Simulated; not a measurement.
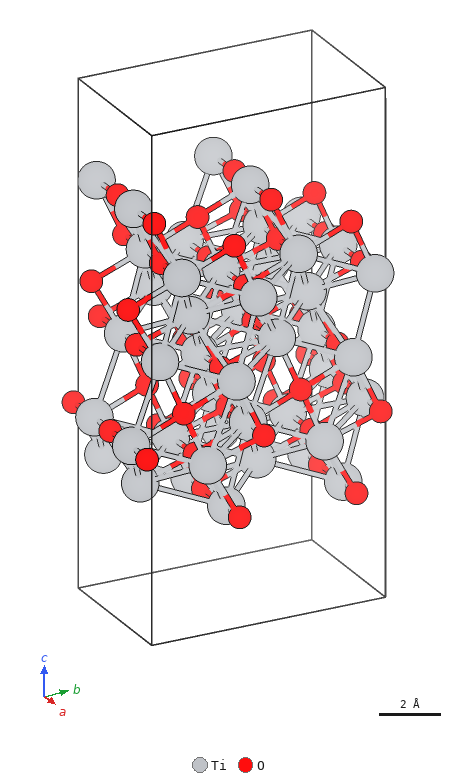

*The structure as given in the input (ball-and-stick view of the 2 × 2 repeat of the cell, with the vacuum cut short, seen slightly off an axis). An atom can appear more than once, as a periodic image.*

# Single-point calculation, with input and output: TiO (part 1 of 2)

TiO (slab, 20 atoms in the cell), computed with DFT PBE, scalar-relativistic, plane waves, PAW, no spin polarisation.

The structure derives from an entry of the Crystallography Open Database. It belongs to a series of runs on one base structure; here: (0 0 1) slab cut from the bulk. Figures and captions count atoms from 1; the log counts them from 0 in places.

## What the program printed
```
Warning: crystal.symmetry: narrowed to the stabiliser of the k-point mesh — unitary ops 2 → 1; excluded 1 operation that carries a point of the 9×8×1 mesh (shift [0, 0, 0]) off the mesh (the run samples exactly the mesh kpoints.mp_grid names, as under crystal.symmetry.detect: false, and its converged state has the mesh's symmetry, not the crystal's; ε∞, the Born charges and the force constants of a linear response (`dielectric:` by the response, `phonons.method: dfpt`) are averaged over those of the crystal's operations that the state keeps within a tolerance, where `mesh_tensors`, `unaveraged_element` or `gamma_mean_max_change_ev_ang2` stands beside them; a row that `dielectric.field_direction` solves alone is averaged likewise, with nothing beside; a Γ-centred mesh of equal divisions is mapped onto itself by every operation and keeps the whole group, as does a half-shifted one under kpoints.further_shifts: images)
Engine: dft, x86_64-unknown-linux-gnu
Pseudopotentials: kind: paw
Pseudopotential: Ti, paw, valence charge 12, recommended cutoff 420 eV (normal), Ti.paw
Pseudopotential: O, paw, valence charge 6, recommended cutoff 420 eV (normal), O.paw
Functional definition: PBE
  parameter kappa = 0.804
  parameter beta = 0.06672455060314922
  exchange = pbe_x(kappa = kappa, mu = beta*pi^2/3)
  correlation = pbe_c(beta = beta)
Crystal: 20 atoms, lattice volume = 491.689 Å³
Basis set: ecut = 420 eV, 9589 PW (Γ), exchange–correlation on 60×72×360 points (8 copies of the dense FFT grid, shifted against one another)
Bands: 110, of which v1, the nominal top of the filled ones, is band 90 counted from 1 (89 counted from 0)
Symmetry: 1 space group operations
k-points: 37 of 72 (time reversal used)
Non-local potential: Ti, projectors of the file, l = 0: 3, l = 1: 2, l = 2: 3, l = 3: 1
Non-local potential: O, projectors of the file, l = 0: 2, l = 1: 2, l = 2: 1
PAW form: soft (Blöchl's): semilocal exchange-correlation on the pseudo side does not see the compensation charge
PAW one-centre angular grid: Ti, 590 points (default); XC on 64 Gauss nodes
PAW one-centre angular grid: O, 110 points (default); XC on 64 Gauss nodes
Initial density: superposition of atomic densities (neutral atoms: chi_scale 0, normalization atom), corrected by the library's trained network
Initial wavefunctions: pseudopotential atomic-orbital guess
Functional: x = pbe(κ = 0.804, μ = 0.2195149727645171), c = pbe(β = 0.06672455060314922)
SCF iter   1: F=—  HF=-30691.330724 eV  |F-HF|=—  |Δ(HF+E_count)|=         —  Δρ=1.56e-2  dr2=5.73e0  ethr=1.77e-3  p=0.069 e·Å  D=2.54e-2 V/Å  ΔV_dip=-0.64 eV  dr2_dipole=1.65e-1  V_vac-E_F(+/−)=2.84/3.48 eV  ⟨swp⟩=6.7  Hψ=16715  notcnv=0
efield: sawtooth ramp at fractional position 0.9800 (placed from the atoms, in the widest stretch of the axis that holds none; the zero of the levels goes with the place), width 0.0400; the density the first Hamiltonian is built on has a dipole p = 0.069 e·Å; the dipole correction subtracts the counter field D = 2.54e-2 V/Å, which shifts the + side's vacuum level by -0.64 eV against the − side's; the planar-averaged density in the ramp window peaks in size at 5.1e-6 e/Å³
preconditioner: auto → LDOS  [metal: Δε(μ)=0.003 eV  Ē_g=8.830 eV  σ=0.100 eV  W_gap=0.02  n_scr=100 (ndim 8)  ℏωp=16.7 eV  f_vac=0.503  D(μ)=11.40/eV (n_scr^D=78)  β→1.0]
SCF iter   2: F=—  HF=-30691.471166 eV  |F-HF|=—  |Δ(HF+E_count)|=   1.40e-1  Δρ=2.07e-2  dr2=8.57e0  ethr=1.77e-3  p=0.100 e·Å  D=3.68e-2 V/Å  ΔV_dip=-0.93 eV  dr2_dipole=2.10e0  V_vac-E_F(+/−)=2.07/3.00 eV  ⟨swp⟩=2.8  Hψ=6107  notcnv=0  defer=346
SCF iter   3: F=—  HF=-30691.107093 eV  |F-HF|=—  |Δ(HF+E_count)|=   3.64e-1  Δρ=5.80e-3  dr2=3.98e-1  ethr=1.77e-3  p=0.074 e·Å  D=2.71e-2 V/Å  ΔV_dip=-0.69 eV  dr2_dipole=6.92e-2  V_vac-E_F(+/−)=2.42/3.10 eV  ⟨swp⟩=2.1  Hψ=4586  notcnv=0  defer=345
SCF iter   4: F=—  HF=-30691.107489 eV  |F-HF|=—  |Δ(HF+E_count)|=   3.96e-4  Δρ=4.32e-3  dr2=1.65e-1  ethr=2.21e-4  p=0.067 e·Å  D=2.46e-2 V/Å  ΔV_dip=-0.62 eV  dr2_dipole=2.77e-7  V_vac-E_F(+/−)=2.38/3.00 eV  ⟨swp⟩=2.0  Hψ=6177  notcnv=0  defer=341
SCF iter   5: F=—  HF=-30691.093537 eV  |F-HF|=—  |Δ(HF+E_count)|=   1.40e-2  Δρ=9.48e-4  dr2=1.31e-2  ethr=9.15e-5  p=0.064 e·Å  D=2.36e-2 V/Å  ΔV_dip=-0.60 eV  dr2_dipole=6.09e-3  V_vac-E_F(+/−)=2.39/2.98 eV  ⟨swp⟩=2.0  Hψ=4358  notcnv=0  defer=341
SCF iter   6: F=—  HF=-30691.093504 eV  |F-HF|=—  |Δ(HF+E_count)|=   3.22e-5  Δρ=5.62e-4  dr2=5.58e-3  ethr=7.28e-6  p=0.062 e·Å  D=2.27e-2 V/Å  ΔV_dip=-0.57 eV  dr2_dipole=2.58e-3  V_vac-E_F(+/−)=2.37/2.95 eV  ⟨swp⟩=2.0  Hψ=4794  notcnv=0  defer=341
SCF iter   7: F=—  HF=-30691.093495 eV  |F-HF|=—  |Δ(HF+E_count)|=   9.39e-6  Δρ=2.04e-4  dr2=6.98e-4  ethr=3.10e-6  p=0.059 e·Å  D=2.19e-2 V/Å  ΔV_dip=-0.55 eV  dr2_dipole=2.88e-4  V_vac-E_F(+/−)=2.37/2.93 eV  ⟨swp⟩=1.9  Hψ=4290  notcnv=0  defer=341
SCF iter   8: F=—  HF=-30691.093503 eV  |F-HF|=—  |Δ(HF+E_count)|=   7.58e-6  Δρ=8.39e-5  dr2=1.01e-4  ethr=3.88e-7  p=0.059 e·Å  D=2.16e-2 V/Å  ΔV_dip=-0.55 eV  dr2_dipole=5.44e-5  V_vac-E_F(+/−)=2.37/2.92 eV  ⟨swp⟩=2.0  Hψ=5201  notcnv=0  defer=341
SCF iter   9: F=—  HF=-30691.093507 eV  |F-HF|=—  |Δ(HF+E_count)|=   4.39e-6  Δρ=2.71e-5  dr2=1.31e-5  ethr=5.62e-8  p=0.058 e·Å  D=2.15e-2 V/Å  ΔV_dip=-0.54 eV  dr2_dipole=9.36e-6  V_vac-E_F(+/−)=2.37/2.92 eV  ⟨swp⟩=2.1  Hψ=4928  notcnv=0  defer=341
SCF iter  10: F=—  HF=-30691.093699 eV  |F-HF|=—  |Δ(HF+E_count)|=   1.92e-4  Δρ=1.11e-5  dr2=2.38e-6  ethr=7.26e-9  p=0.058 e·Å  D=2.15e-2 V/Å  ΔV_dip=-0.54 eV  dr2_dipole=1.79e-6  V_vac-E_F(+/−)=2.37/2.92 eV  ⟨swp⟩=2.1  Hψ=5101  notcnv=0  defer=338
SCF iter  11: F=—  HF=-30691.093699 eV  |F-HF|=—  |Δ(HF+E_count)|=   1.43e-7  Δρ=6.27e-6  dr2=6.84e-7  ethr=1.32e-9  p=0.058 e·Å  D=2.14e-2 V/Å  ΔV_dip=-0.54 eV  dr2_dipole=5.01e-7  V_vac-E_F(+/−)=2.37/2.92 eV  ⟨swp⟩=2.0  Hψ=5138  notcnv=0  defer=338
SCF iter  12: F=-30691.093699 eV  HF=-30691.093699 eV  |F-HF|=5.53e-8  |Δ(HF+E_count)|=   1.23e-8  Δρ=3.25e-6  dr2=7.66e-8  ethr=5.56e-11  p=0.058 e·Å  D=2.14e-2 V/Å  ΔV_dip=-0.54 eV  dr2_dipole=8.07e-10  V_vac-E_F(+/−)=2.37/2.92 eV  ⟨swp⟩=24.1  Hψ=35106  notcnv=0
SCF 1 converged in 12 iterations: F = -30691.093699 eV  dr2 = 7.66e-8
  greatest PAW one-centre occupation: 0.999 electrons in one spin orbital (limit 2), on the Ti atom at site 15 (counted from 0), in its partial waves of l = 0
```

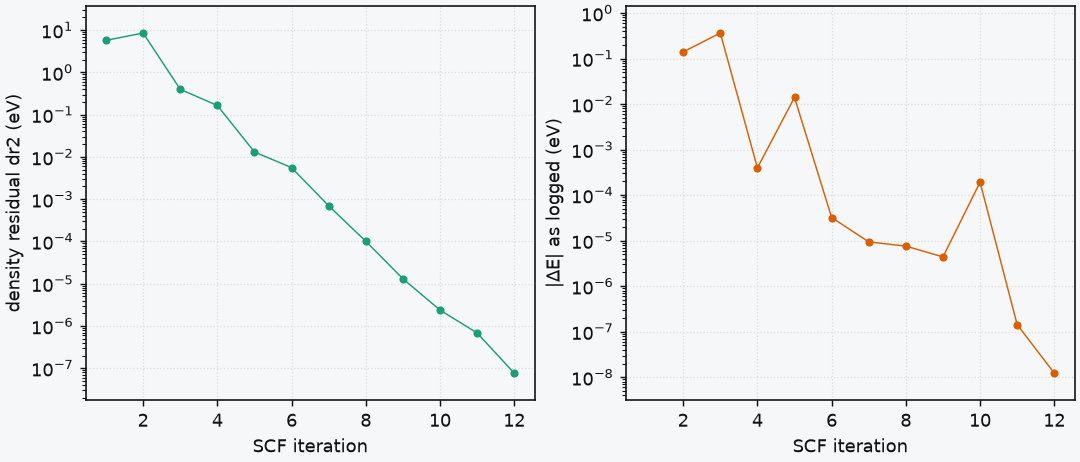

*Convergence of the self-consistent field: density residual dr2 and size of the energy change against the SCF iteration.*

The residual falls almost steadily, with no more than small rises.

```
WARN: The output density's exchange-correlation potential varies sharply where the density is thin. Do not read a vacuum level from v_tot or v_xc, or from such a field of the output density. On a cell that repeats whose density bears no net charge and no dipole along the vacuum's axis use v_es (v_loc + v_h of the components); under efield.dipole_correction with no amplitude use v_es + v_field, which holds any external_charges[].barrier, or the levels of the report's work_function block, which leave it out; under a non-zero efield.amplitude the vacuum is tilted and has no level; on a cell that repeats and bears such a dipole with no correction it is tilted too, and efield.dipole_correction with no amplitude gives each side of its ramp a level where efield: is served; in a cell that repeats whose density bears a net charge (total_charge, or a fill off its count) it is curved and has none; of a slab under crystal.periodic whose density bears no net charge use v_es, which has a level on each side, short of where the two are joined; of another it falls or rises all the way out and has none; of a slab beside external_charges read slab_vacuum_level instead, which it has where they leave it neutral. The grid or the basis barely resolves most such structure, and the values can differ between equally converged runs; as a rule a tighter scf.convergence.dr2_threshold does not remove it. Where the density itself ripples (under the LDA too) a higher basis.ecutwfc lessens it. The files hold the spikes' plane waves up to the density's cutoff. Files: v_tot_of_output_density and the like, and their columns of v_z.tsv (output.write_potential); v_xc_of_output_density and the like, and their columns of v_comp_z.tsv (output.write_potential_components). Measured: with its Gaussian average of σ = 0.25 Å subtracted twice, the exchange-correlation potential is over 0.1 eV at 5093 of the grid points where the equally averaged density (valence and model cores) is under 1e-3 e/Å³, and 0.993 eV at the most among them, at an averaged density of 6.0e-7 e/Å³. The input density's (outcome.potential() and, of a run that writes arrays, v_tot and v_xc) is over 0.1 eV, so measured, at 179 points of its own thin density, 0.277 eV at the most. See output.write_potential in the manual, Limitations
SCF converged after 12 iterations
Free energy (F): -30691.093699 eV
Harris-Foulkes:  -30691.093699 eV  (|F-HF|=5.53e-8)
Internal energy: -30691.021658 eV  (E = F + TS)
E sigma→0 (E₀):  -30691.057678 eV
Entropy (-TS):   -0.072041 eV (-3.602 meV/atom)
Fermi energy:    4.917410 eV
Dipole field:    D = 0.021409 V/Å  (p = 0.058174 e·Å, saw-weighted, corrected)
Work function:   Φ+ = 2.3738 eV   Φ− = 2.9158 eV
Levels:          The Fermi level and band energies are counted from a zero that moves with the ramp; work functions are not
--- Per-component energies (eV) ---
  E_band       = -3077.088320
  E_kinetic    = 4479.945525
  E_local      = -208091.815042  (includes V_loc(G=0)·N_el)
  E_nonlocal   = 557.246607
  E_hartree    = 102101.860917
  E_xc         = -1715.260506
  E_vxc        = -2165.191046  (∫ρ·V_xc dr)
  E_paw        = -12054.616853  (= ΣΔE_a)
  E_vpaw       = -2061.397713  (= ΣTr[D̂ρ^β])
  E_aug_tail   = 0.025334  (compensation charges beyond the density's cutoff)
  E_efield     = 0.000623  (sawtooth field / dipole correction)
  E_vefield    = 0.343587  (∫n·V_field dr)
  E_ewald      = 84031.591737
  E_smearing   = -0.072041  (= −TS)
  E_closure    = -0.000000  (closes the sum)
  Σ components = -30691.093699   (vs F -30691.093699, Δ=0.00e0)
--- Forces (eV/Å), atoms counted from 1 ---
  atom   1  Ti     0.00022136    -0.78195934     1.17391930
  atom   2  O     -0.00010769     1.19792888    -0.49699556
  atom   3  Ti    -0.00010986    -0.73353853     1.08616698
  atom   4  O     -0.00001163     0.06131294    -0.45281943
  atom   5  Ti     0.00010924     0.10299351    -0.83676980
  atom   6  Ti     0.00004511     0.05311618    -0.60348296
  atom   7  O     -0.00011344     0.00299330    -0.04098345
  atom   8  O     -0.00009484     0.09911046     0.03493884
  atom   9  O     -0.00006278    -0.05807463     0.13805988
  atom  10  Ti     0.00014784     0.03903008     0.09834792
  atom  11  Ti     0.00001096     0.08043411    -0.16478475
  atom  12  O     -0.00004246    -0.02264355    -0.18115983
  atom  13  Ti     0.00001204    -0.23692386     0.09693096
  atom  14  O      0.00015281     0.12603772    -0.21643357
  atom  15  Ti     0.00002526     0.13506572     0.92161071
  atom  16  Ti    -0.00036007     0.64639253     1.70933990
  atom  17  O      0.00019579     0.10368688     0.59276664
  atom  18  O     -0.00000599     0.41496947     0.18961524
  atom  19  O      0.00007578     0.35221162     0.79739810
  atom  20  Ti    -0.00008662    -1.58218457    -3.84586410
  max |Σ_I F_I| component: 1.99e-4 eV/Å
--- Stress (GPa, compression-positive) ---
       -4.128631      -0.000012      -0.000108
       -0.000012      -2.148343      -0.534569
       -0.000108      -0.534569      -2.730208
  P = ⅓ Tr σ = -3.0024 GPa (-30.024 kbar)
--- Band table (eV; the first three rows and the last of 37) ---
  k-point 0: bands = ["-53.5140", "-52.8175", "-52.7764", "-52.7430", "-52.6997", "-52.6930", "-52.6297", "-52.5967", "-52.2408", "-52.1517", "-29.8110", "-29.8073", "-29.7430", "-29.4682", "-29.3556", "-29.2727", "-29.2534", "-29.2098", "-29.2053", "-29.1843", "-29.1780", "-29.1389", "-29.1182", "-29.0767", "-29.0727", "-29.0495", "-29.0131", "-28.9641", "-28.8686", "-28.8584", "-28.8342", "-28.8053", "-28.7553", "-28.6585", "-28.6171", "-28.5913", "-28.5429", "-28.5059", "-28.1855", "-28.0244", "-16.1095", "-15.8358", "-15.5312", "-15.4555", "-15.3422", "-15.2982", "-14.8715", "-14.6547", "-13.9316", "-13.5874", "-2.3943", "-2.2386", "-2.2020", "-2.1254", "-2.0822", "-2.0152", "-1.8269", "-1.8018", "-1.7295", "-1.5330", "-1.4304", "-1.2633", "-1.1675", "-0.9929", "-0.9219", "-0.8180", "-0.7162", "-0.5393", "-0.4881", "-0.3012", "-0.0738", "-0.0403", "0.0417", "0.2092", "0.3082", "0.4298", "0.4941", "0.5956", "1.0072", "1.5162", "2.1865", "2.4715", "3.2168", "3.7722", "4.2647", "4.3542", "4.4266", "4.5206", "4.6155", "4.6183", "4.8033", "4.8921", "4.9357", "5.0744", "5.2368", "5.2666", "5.4396", "5.4923", "5.6349", "5.6484", "5.8035", "5.8561", "5.9588", "6.0196", "6.0325", "6.2595", "6.2635", "6.3905", "6.4479", "6.5170"]
```

The PBE single point behind this (20 atoms in its input) took 72 s (wall time) on 2 threads of AMD EPYC 9R45 (Zen 5), with a peak memory of 1.8 GiB. Command: `dft run input.yaml --threads 2 --pin off --max-ram 5120MiB --backend cpu --events-out ev --progress --plain --runs-dir out`. The host was shared, so the time is rough. The program was a development build.
